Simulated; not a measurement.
GdB2: single-point calculation

System: GdB2 (3 atoms in the cell).
Method: DFT, LDA, PAW with the program's default frozen-core files, scalar-relativistic, spin-polarised.

The structure derives from an entry of the Crystallography Open Database. It belongs to a series of runs on one base structure; here: collinear moments, PAW files. Figures and captions count atoms from 1; the log counts them from 0 in places.

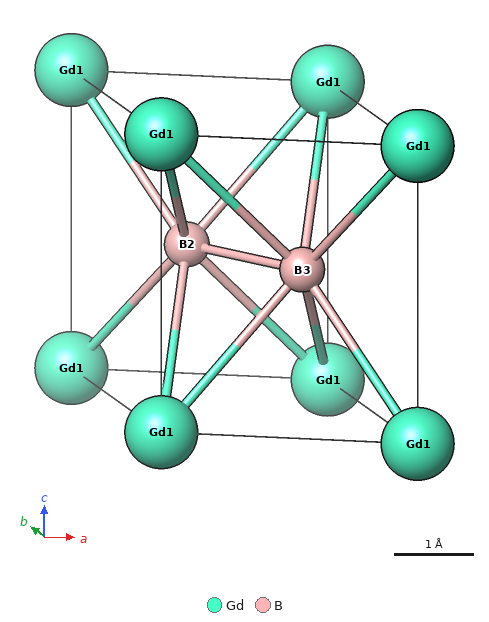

**Figure 1.** The input geometry (ball-and-stick view of the cell of the calculation, seen slightly off an axis; atoms are numbered from 1 in the order of the input). An atom can appear more than once, as a periodic image. Near neighbours in the periodic cell (some may lie outside the picture): Gd has 12 B at 2.75 Å; B has 3 B at 1.91 Å and 6 Gd at 2.75 Å.

Input file:
```yaml
crystal:
  lattice:
    - [3.315, 0.0, 0.0]
    - [-1.6575, 2.8708742135, 0.0]
    - [0.0, 0.0, 3.936]
  atoms:
    - { symbol: Gd, position: [0.0, 0.0, 0.0], spin: 7.0 }
    - { symbol: B, position: [0.3333333333, 0.6666666667, 0.5] }
    - { symbol: B, position: [0.6666666667, 0.3333333333, 0.5] }
magnetization:
  spin_polarized: true
kpoints:
  mp_grid: { grid: [10, 10, 8] }
scf:
  occupations: { method: fermi_dirac, width: 0.03 }
hamiltonian:
  xc: lda
  pseudopotentials: { kind: paw }
output:
  forces: true
  stress: true
  eigenvalues: true
  write_density: true
  write_potential: true
  elf: true
  volumetric_format: npy
```

Launch command:
```bash
dft run input.yaml --threads 2 --pin off --max-ram 4096MiB --backend cpu --events-out ev --progress --plain --runs-dir out
```

Output:
```
Engine: dft, aarch64-unknown-linux-gnu
Pseudopotentials: kind: paw
Pseudopotential: Gd, paw, valence charge 18, recommended cutoff 420 eV (normal), Gd.paw
Pseudopotential: B, paw, valence charge 3, recommended cutoff 420 eV (normal), B.paw
Functional definition: SPW92
  exchange = slater_x
  correlation = pw_c
Crystal: 3 atoms, lattice volume = 37.459 Å³
Basis set: ecut = 420 eV, 733 PW (Γ)
Bands: 20, of which v1, the nominal top of the filled ones, is band 12 counted from 1 (11 counted from 0)
Symmetry: 24 space group operations
Space group: P6/mmm (ITA 191), of the structure as read, at distance tolerance 3.3e-5 Å
Magnetic group: BNS 191.233 (UNI 1463), of the structure as read, at distance tolerance 3.3e-5 Å
k-points: 70 of 800
Non-local potential: Gd, projectors of the file, l = 0: 3, l = 1: 2, l = 2: 2, l = 3: 3
Non-local potential: B, projectors of the file, l = 0: 2, l = 1: 2, l = 2: 1
PAW form: soft (Blöchl's): semilocal exchange-correlation on the pseudo side does not see the compensation charge
PAW frozen core: Gd, regenerated for the run's functional, and the local potential with it (the file was generated under x = pbe(κ = 0.804, μ = 0.2195149727645171), c = pbe(β = 0.06672455060314922))
PAW frozen core: B, regenerated for the run's functional, and the local potential with it (the file was generated under x = pbe(κ = 0.804, μ = 0.2195149727645171), c = pbe(β = 0.06672455060314922))
PAW one-centre angular grid: Gd, 590 points (default); XC on 64 Gauss nodes
PAW one-centre angular grid: B, 110 points (default); XC on 64 Gauss nodes
Initial density: superposition of atomic densities (chi_scale 0.1, normalization cell, long waves kept (reshape's long-wave potential 0.00 eV rms))
Starting moments: Σ|m| = 7 μB on 1 of 3 sites
Initial wavefunctions: pseudopotential atomic-orbital guess
Functional: x = slater, c = lda
SCF iter   1: F=—  HF=-9428.255788 eV  |F-HF|=—  |Δ(HF+E_count)|=         —  Δρ=5.55e-2 (↑2.69e-2 ↓5.55e-2)  dr2=3.57e0  dr2_m=1.29e-1  M=7.000 μB ∫|m|=7.024 μB  β_m=0.30  ethr=3.10e-3  ⟨swp⟩=5.9  Hψ=11972  notcnv=0
Mixer restart at iter 1: flushing history
preconditioner: auto → none  [metal: Δε(μ)=0.021 eV  Ē_g=11.380 eV  σ=0.030 eV  W_gap=0.17  n_scr=8 (ndim 8)  ℏωp=28.5 eV  f_vac=0.000  D(μ)=1.25/eV (n_scr^D=8)  sad-step TF]
SCF iter   2: F=—  HF=-9428.155907 eV  |F-HF|=—  |Δ(HF+E_count)|=   9.99e-2  Δρ=4.14e-2 (↑1.85e-2 ↓4.14e-2)  dr2=1.74e0  dr2_m=1.16e-1  M=7.048 μB ∫|m|=7.063 μB  β_m=0.65  ethr=3.10e-3  ⟨swp⟩=2.6  Hψ=5819  notcnv=0  defer=215
SCF iter   3: F=—  HF=-9428.040025 eV  |F-HF|=—  |Δ(HF+E_count)|=   1.16e-1  Δρ=1.42e-2 (↑1.42e-2 ↓1.09e-2)  dr2=1.81e-1  dr2_m=1.40e-3  M=7.097 μB ∫|m|=7.145 μB  β_m=0.56  ethr=3.10e-3  ⟨swp⟩=3.3  Hψ=6114  notcnv=0  defer=214
SCF iter   4: F=—  HF=-9427.954554 eV  |F-HF|=—  |Δ(HF+E_count)|=   8.55e-2  Δρ=2.64e-3 (↑2.11e-3 ↓2.64e-3)  dr2=2.08e-3  dr2_m=1.15e-3  M=7.110 μB ∫|m|=7.155 μB  β_m=0.61  ethr=7.54e-4  ⟨swp⟩=2.8  Hψ=7054  notcnv=0  defer=244
SCF iter   5: F=—  HF=-9427.955927 eV  |F-HF|=—  |Δ(HF+E_count)|=   1.37e-3  Δρ=1.23e-3 (↑1.23e-3 ↓4.87e-4)  dr2=1.13e-3  dr2_m=9.11e-5  M=7.108 μB ∫|m|=7.158 μB  β_m=0.76  ethr=8.68e-6  ⟨swp⟩=2.5  Hψ=6232  notcnv=0  defer=244
SCF iter   6: F=—  HF=-9427.956498 eV  |F-HF|=—  |Δ(HF+E_count)|=   5.71e-4  Δρ=3.96e-4 (↑2.86e-4 ↓3.96e-4)  dr2=2.88e-4  dr2_m=1.87e-5  M=7.108 μB ∫|m|=7.158 μB  β_m=0.73  ethr=4.70e-6  ⟨swp⟩=2.1  Hψ=5156  notcnv=0  defer=244
SCF iter   7: F=—  HF=-9427.956446 eV  |F-HF|=—  |Δ(HF+E_count)|=   5.19e-5  Δρ=6.12e-5 (↑4.01e-5 ↓6.12e-5)  dr2=5.55e-6  dr2_m=4.35e-7  M=7.108 μB ∫|m|=7.159 μB  β_m=0.78  ethr=1.20e-6  ⟨swp⟩=2.6  Hψ=4227  notcnv=0  defer=244
SCF iter   8: F=—  HF=-9427.956445 eV  |F-HF|=—  |Δ(HF+E_count)|=   6.84e-7  Δρ=7.57e-6 (↑6.38e-6 ↓7.57e-6)  dr2=2.71e-8  dr2_m=1.41e-8  M=7.108 μB ∫|m|=7.159 μB  β_m=0.83  ethr=2.31e-8  ⟨swp⟩=2.3  Hψ=4154  notcnv=0  defer=244
SCF iter   9: F=-9427.956445 eV  HF=-9427.956445 eV  |F-HF|=1.24e-8  |Δ(HF+E_count)|=   2.71e-8  Δρ=4.46e-6 (↑4.97e-7 ↓4.46e-6)  dr2=1.36e-8  dr2_m=1.43e-9  M=7.108 μB ∫|m|=7.159 μB  ethr=1.13e-10  ⟨swp⟩=10.3  Hψ=19691  notcnv=0
SCF 1 converged in 9 iterations: F = -9427.956445 eV  dr2 = 1.36e-8
  greatest PAW one-centre occupation: 0.998 electrons in one spin orbital (limit 2), on the Gd atom at site 0 (counted from 0), in its partial waves of l = 0
```

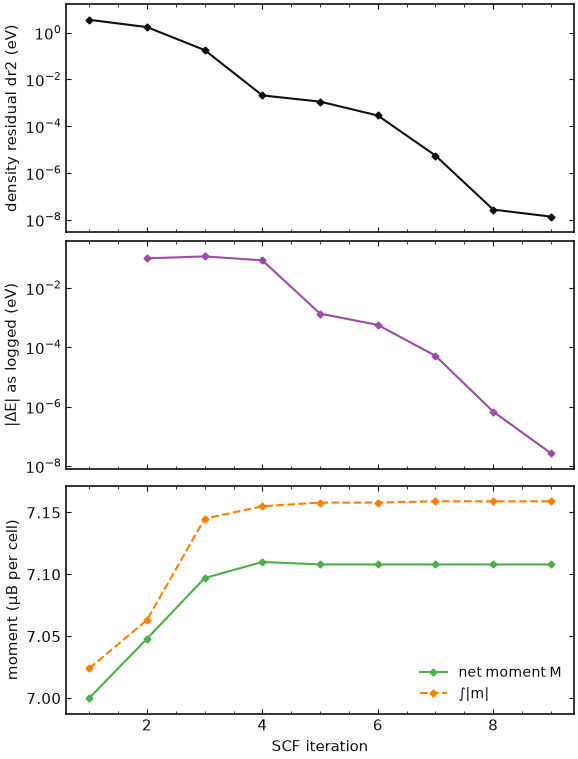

**Figure 2.** Convergence of the self-consistent field: density residual dr2, size of the energy change and magnetic moment against the SCF iteration. The residual falls at every step. The net moment goes from 7.0 to 7.1 μB per cell.

```
the search or the solves at the SCF's close seem to have found levels that the self-consistency loop had missed (the run counts 1). By its estimate they hold under 1e-12 electrons; where the run keeps them, the occupations were computed again with them
SCF converged after 9 iterations
Magnetization: 7.1079 μB (15.5539 up, 8.4461 down)
Absolute magnetization: 7.1587 μB (∫|ρ↑−ρ↓|, with the PAW one-centre terms)
Spin contamination: 0.0191 ħ² per cell (⟨S²⟩ above its minimum at these occupations)
Per-site moments (μB) at R_I (Å): [(6.9261001227679255, 1.132393193841649), (-0.009745650910541644, 0.7894904087187443), (-0.009745650910541559, 0.7894904087187443)]
Free energy (F): -9427.956445 eV
Harris-Foulkes:  -9427.956445 eV  (|F-HF|=1.24e-8)
Internal energy: -9427.953300 eV  (E = F + TS)
E sigma→0 (E₀):  -9427.954873 eV
Entropy (-TS):   -0.003145 eV (-1.048 meV/atom)
Fermi energy:    13.797007 eV
--- Per-component energies (eV) ---
  E_band       = 69.559975
  E_kinetic    = 503.463980
  E_local      = -1940.090784  (includes V_loc(G=0)·N_el)
  E_nonlocal   = 315.015590
  E_hartree    = 817.924144
  E_xc         = -297.663149
  E_vxc        = -331.691814  (∫ρ·V_xc dr)
  E_paw        = -6389.045881  (= ΣΔE_a)
  E_vpaw       = -112.991078  (= ΣTr[D̂ρ^β])
  E_aug_tail   = -0.000008  (compensation charges beyond the density's cutoff)
  E_ewald      = -2438.927894
  E_core_change = 1.370702  (= ΣΔE_core)
  E_smearing   = -0.003145  (= −TS)
  E_closure    = 0.000000  (closes the sum)
  Σ components = -9427.956445   (vs F -9427.956445, Δ=0.00e0)
--- Forces (eV/Å), atoms counted from 1 ---
  atom   1  Gd     0.00000000    -0.00000000     0.00000000
  atom   2  B     -0.00000000    -0.00000000     0.00000000
  atom   3  B      0.00000000     0.00000000     0.00000000
  max |Σ_I F_I| component: 1.48e-31 eV/Å
--- Stress (GPa, compression-positive) ---
       -9.728521       0.000000       0.000000
        0.000000      -9.728521       0.000000
        0.000000       0.000000      -8.437810
  P = ⅓ Tr σ = -9.2983 GPa (-92.983 kbar)
--- Band table (eV; the first three rows and the last of 140) ---
  k-point 0 ↑: bands = ["-29.9562", "-7.5100", "-6.8856", "-6.8856", "3.3585", "10.2845", "10.2996", "10.4753", "10.4753", "10.5003", "10.5003", "10.6238", "12.6960", "13.0460", "13.0909", "13.0909", "18.8305", "18.8305", "19.4394", "19.4857"]
  k-point 1 ↑: bands = ["-29.9549", "-7.5610", "-6.8829", "-6.8829", "3.5708", "10.2712", "10.2846", "10.4572", "10.4572", "10.5075", "10.5075", "10.6238", "11.6879", "13.2268", "13.2268", "13.9985", "18.3797", "18.3797", "18.4956", "18.4956"]
  k-point 2 ↑: bands = ["-29.9517", "-7.6804", "-6.8764", "-6.8764", "4.1385", "10.0413", "10.2847", "10.4169", "10.4169", "10.5256", "10.5256", "10.6239", "10.6889", "13.6054", "13.6054", "15.0452", "17.3261", "17.3261", "17.6944", "17.6944"]
  k-point 69 ↓: bands = ["-26.8874", "-5.7798", "-5.5018", "-5.3611", "6.7081", "7.6013", "11.0353", "13.5714", "13.6311", "15.2507", "15.3796", "15.4139", "15.4601", "15.4951", "15.5441", "15.5933", "20.3548", "21.7718", "21.9729", "22.0343"]
```

File rho_z.tsv:
```
# z_ang	rho[e/angstrom^3]	rho_spin[e/angstrom^3]
# format = dft-planar-average/11
# lattice	3.315000000	0.000000000	0.000000000
# lattice	-1.657500000	2.870874214	0.000000000
# lattice	0.000000000	0.000000000	3.936000000
# sites	3
# site	64	0.000000000	0.000000000	0.000000000
# site	5	0.000000000	1.913916142	1.968000000
# site	5	1.657500000	0.956958071	1.968000000
0.000000	1.641739e0	9.608623e-1
0.145778	1.550956e0	8.604675e-1
0.291556	1.304387e0	6.146990e-1
0.437333	9.782183e-1	3.466164e-1
0.583111	6.717477e-1	1.552224e-1
0.728889	4.526288e-1	5.991117e-2
0.874667	3.313881e-1	2.454796e-2
1.020444	2.848952e-1	1.208203e-2
1.166222	2.871226e-1	6.330132e-3
1.312000	3.192460e-1	3.079258e-3
1.457778	3.650688e-1	1.019149e-3
1.603556	4.073348e-1	-3.257683e-4
1.749333	4.332021e-1	-1.069349e-3
1.895111	4.424586e-1	-1.353284e-3
2.040889	4.424586e-1	-1.353284e-3
2.186667	4.332021e-1	-1.069349e-3
2.332444	4.073348e-1	-3.257683e-4
2.478222	3.650688e-1	1.019149e-3
2.624000	3.192460e-1	3.079258e-3
2.769778	2.871226e-1	6.330132e-3
2.915556	2.848952e-1	1.208203e-2
3.061333	3.313881e-1	2.454796e-2
3.207111	4.526288e-1	5.991117e-2
3.352889	6.717477e-1	1.552224e-1
3.498667	9.782183e-1	3.466164e-1
3.644444	1.304387e0	6.146990e-1
3.790222	1.550956e0	8.604675e-1
```

File v_z.tsv:
```
# z_ang	v_es[eV]	v_tot_up[eV]	v_tot_dn[eV]
# format = dft-planar-average/11
# xc	lda
# density_cutoff_ev	1680
# datasets	Gd=:simpson_from_first_knot:soft:shift=-1950392	B=:simpson_from_first_knot:soft:shift=-760788
# lattice	3.315000000	0.000000000	0.000000000
# lattice	-1.657500000	2.870874214	0.000000000
# lattice	0.000000000	0.000000000	3.936000000
# sites	3
# site	64	0.000000000	0.000000000	0.000000000
# site	5	0.000000000	1.913916142	1.968000000
# site	5	1.657500000	0.956958071	1.968000000
0.000000	-6.875720e-1	-1.482971e1	-1.431354e1
0.145778	-2.513398e-1	-1.426835e1	-1.375912e1
0.291556	1.005506e0	-1.263000e1	-1.214247e1
0.437333	2.937687e0	-1.009028e1	-9.639901e0
0.583111	5.382447e0	-6.920833e0	-6.522841e0
0.728889	8.071421e0	-3.543847e0	-3.213944e0
0.874667	1.055598e1	-5.392863e-1	-2.894543e-1
1.020444	1.221873e1	1.392769e0	1.563444e0
1.166222	1.274705e1	1.915331e0	2.022139e0
1.312000	1.189989e1	8.354713e-1	8.984640e-1
1.457778	9.398551e0	-2.023268e0	-1.988273e0
1.603556	5.904150e0	-5.919654e0	-5.901609e0
1.749333	2.747211e0	-9.460413e0	-9.451097e0
1.895111	9.527417e-1	-1.150400e1	-1.149804e1
2.040889	9.527417e-1	-1.150400e1	-1.149804e1
2.186667	2.747211e0	-9.460413e0	-9.451097e0
2.332444	5.904150e0	-5.919654e0	-5.901609e0
2.478222	9.398551e0	-2.023268e0	-1.988273e0
2.624000	1.189989e1	8.354713e-1	8.984640e-1
2.769778	1.274705e1	1.915331e0	2.022139e0
2.915556	1.221873e1	1.392769e0	1.563444e0
3.061333	1.055598e1	-5.392863e-1	-2.894543e-1
3.207111	8.071421e0	-3.543847e0	-3.213944e0
3.352889	5.382447e0	-6.920833e0	-6.522841e0
3.498667	2.937687e0	-1.009028e1	-9.639901e0
3.644444	1.005506e0	-1.263000e1	-1.214247e1
3.790222	-2.513398e-1	-1.426835e1	-1.375912e1
```

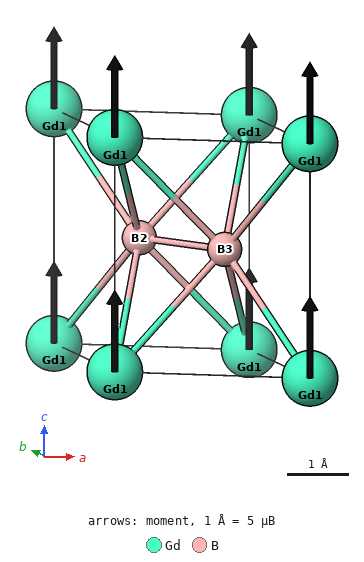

**Figure 3.** Magnetic moments of the sites as black arrows (ball-and-stick view of the cell of the calculation, seen slightly off an axis; atoms are numbered from 1 in the order of the input); small moments hardly show. The run is collinear, so the axis drawn is arbitrary. Site moments: Gd1 (6.93 μB). They are counted near the atoms and needn't add up to the moment of the cell.

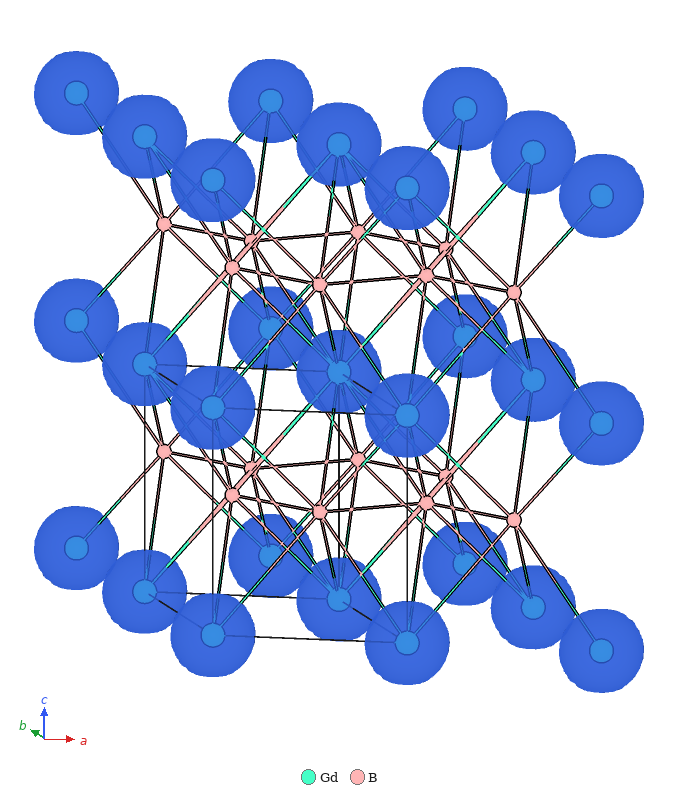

**Figure 4.** Isosurface of the spin density (up minus down) at +1 e/Å³ (blue), seen slightly off an axis. Sticks mark near contacts. The outline is the cell set on symmetry axes. The cell of the calculation (3 atoms) carries 7.1 μB net. The fields are those of the smooth PAW valence density.

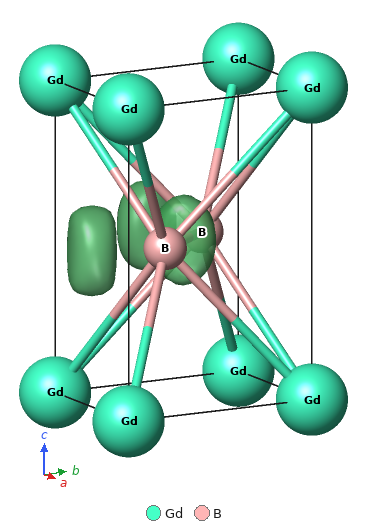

**Figure 5.** Isosurface of the ELF at 0.8 (green), seen slightly off an axis. Only the valence region is drawn (cores and ρ < 0.01 e/Å³ removed). Sticks mark near contacts. The outline is the cell set on symmetry axes. The ELF exceeds this value in three regions between bonded B–B atoms (shared pairs), counted in one cell of 3 atoms. Gd–B (2.75 Å): the ELF peaks at about 0.60 in the valence shell of B, 0.8 Å from its nucleus, and drops to about 0.15 between the two atoms; no shared pair; the contact is polar.

Key numbers:

| quantity | value |
| --- | --- |
| outcome | converged |
| space group (tolerance 0.01 Å) | P6/mmm (191) |
| electrons treated | 24 |
| free energy | −9427.9564 eV |
| Fermi energy | 13.797 eV |
| net moment of the cell | 7.11 μB |
| integrated absolute moment | 7.16 μB |
| pressure | −9.30 GPa |
| largest force (length of the vector) | under 0.001 eV/Å |
| hardware | 2 threads of Arm Neoverse V1, 24 GiB of memory available, shared host |
| wall time | 5.3 s (CPU time 10 s) |
| peak memory | 0.41 GiB |

The cell is under a tension of 9.3 GPa at this level, so it is not at its equilibrium volume.
